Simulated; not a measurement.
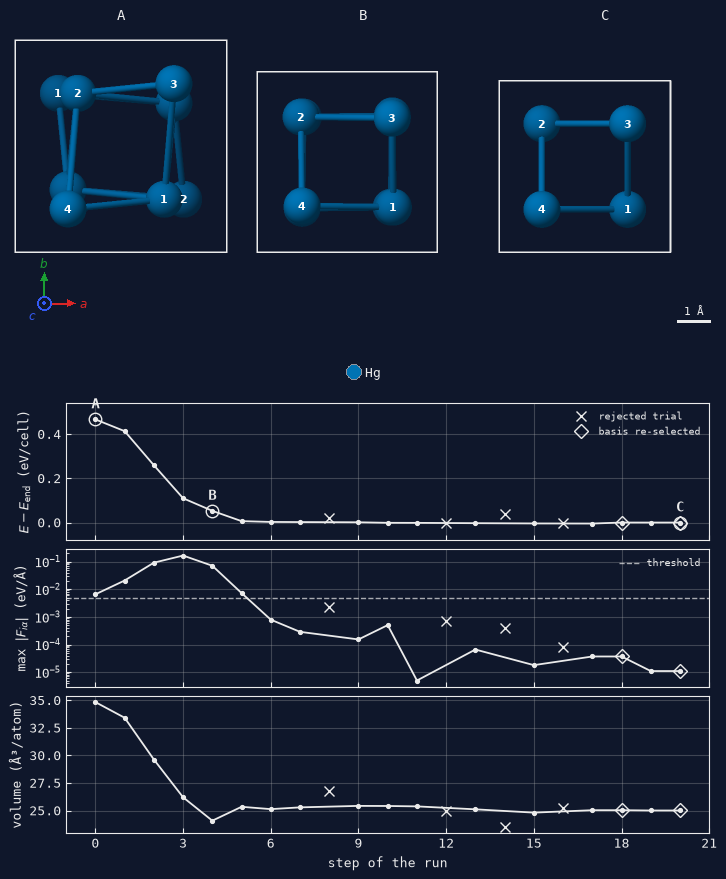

Frames of a relaxation of a crystal of Hg (set up in I-42d), marked on the history of the run. A ball-and-stick model of the conventional cell (2 times the calculation's cell), seen along the c axis. Lengths and directions refer to the drawn axes.

The calculation used DFT PBE+D3(BJ), scalar-relativistic, plane waves, PAW.

Input file:
```yaml
crystal:
  lattice:
    - [-3.227143, 3.227143, 3.344697]
    - [3.227143, -3.227143, 3.344697]
    - [3.227143, 3.227143, -3.344697]
  atoms:
    - { symbol: Hg, position: [0.875, 0.329267, 0.954267] }
    - { symbol: Hg, position: [0.375, 0.920733, 0.045733] }
    - { symbol: Hg, position: [0.670733, 0.625, 0.545733] }
    - { symbol: Hg, position: [0.079267, 0.125, 0.454267] }
basis:
  ecutwfc: 420
kpoints:
  mp_grid: { grid: [8, 8, 8] }
hamiltonian:
  xc: pbe
  dispersion: d3bj
scf:
  occupations: { method: gaussian, width: 0.01 }
output:
  forces: true
  stress: true
  eigenvalues: true
  write_density: true
  write_potential: true
  elf: true
  volumetric_format: npy
relax:
  adjacent_minimum: "off"
  f_tol: 0.005
  max_steps: 80
  cell: { stress_tol: 0.05 }
```

Launched with:
```bash
dft run input.yaml --threads 1 --pin off --max-ram 2560MiB --backend cpu --events-out ev --progress --plain --runs-dir out
```

Q: Describe the path.

A: The largest moves relative to the cell, 0.24 Å, are those of Hg1, Hg2, Hg3 and Hg4. Hg2 goes along −a. The drawn cell changes as follows: a = b 6.454 → 5.222 Å (−19.1 %), c 6.689 → 7.336 Å (+9.7 %); the volume changes by −28.2 %. Among the contacts that change: Hg1–Hg3 3.910 → 3.191 Å, Hg1–Hg2 3.396 → 3.668 Å, Hg1–Hg3 (another image) 3.388 → 3.191 Å. The space group (tolerance 0.01 Å) goes from I-42d (No. 122) to I4/mmm (No. 139). The energy falls by 0.467 eV per cell of the calculation in 14 accepted moves (20 points after the start). Largest force component: 0.0065 eV/Å at the start, under 0.0001 eV/Å at the end. The pressure goes from −1.38 to 0.01 GPa. The line search rejected the trial steps at points 8, 12, 14, 16 of the run, counted from 0. The SCF was repeated twice at an unchanged geometry on a basis and grid sized afresh for the cell, which shifted the energy by 4.6 meV per cell of the calculation at most. Cost: 6.6 min on 1 thread of Intel(R) Xeon(R) Platinum 8559C (Emerald Rapids) (shared host), peak memory 0.7 GiB. Energy changes below include the shifts from bases selected anew. From step 0 to 4: Hg atoms move most (0.29 Å), volume −30.9 %, energy −0.414 eV per cell of the calculation. From step 4 to 20: Hg atoms move most (0.03 Å), volume +3.8 %, energy −53.0 meV per cell of the calculation.

| step | E − E(0), meV/atom | largest force component, eV/Å | pressure, GPa | volume, Å³/atom | note |
| --- | --- | --- | --- | --- | --- |
| 0 | 0.00 | 0.0065 | -1.38 | 34.833 |  |
| 1 | -13.27 | 0.0207 | -1.34 | 33.415 |  |
| 2 | -51.82 | 0.0912 | -1.32 | 29.629 |  |
| 3 | -89.20 | 0.1651 | -0.51 | 26.203 |  |
| 4 | -103.43 | 0.0706 | 1.36 | 24.082 |  |
| 5 | -115.06 | 0.0073 | -0.08 | 25.341 |  |
| 6 | -115.97 | 0.0008 | 0.20 | 25.130 |  |
| 7 | -116.13 | 0.0003 | 0.09 | 25.290 |  |
| 8 | -111.96 | 0.0022 | -1.02 | 26.778 | rejected |
| 9 | -116.36 | 0.0002 | -0.04 | 25.423 |  |
| 10 | -116.96 | 0.0005 | -0.03 | 25.415 |  |
| 11 | -117.02 | 0.0000 | -0.19 | 25.379 |  |
| 12 | -117.01 | 0.0007 | 0.11 | 24.924 | rejected |
| 13 | -117.38 | 0.0001 | -0.10 | 25.112 |  |
| 14 | -106.89 | 0.0004 | 2.61 | 23.502 | rejected |
| 15 | -117.68 | 0.0000 | 0.31 | 24.813 |  |
| 16 | -117.50 | 0.0001 | -0.29 | 25.258 | rejected |
| 17 | -117.80 | 0.0000 | 0.00 | 25.032 |  |
| 18 | -116.65 | 0.0000 | -0.03 | 25.032 | same geometry, new basis |
| 19 | -116.68 | 0.0000 | 0.01 | 25.006 |  |
| 20 | -116.67 | 0.0000 | 0.01 | 25.006 | same geometry, new basis |
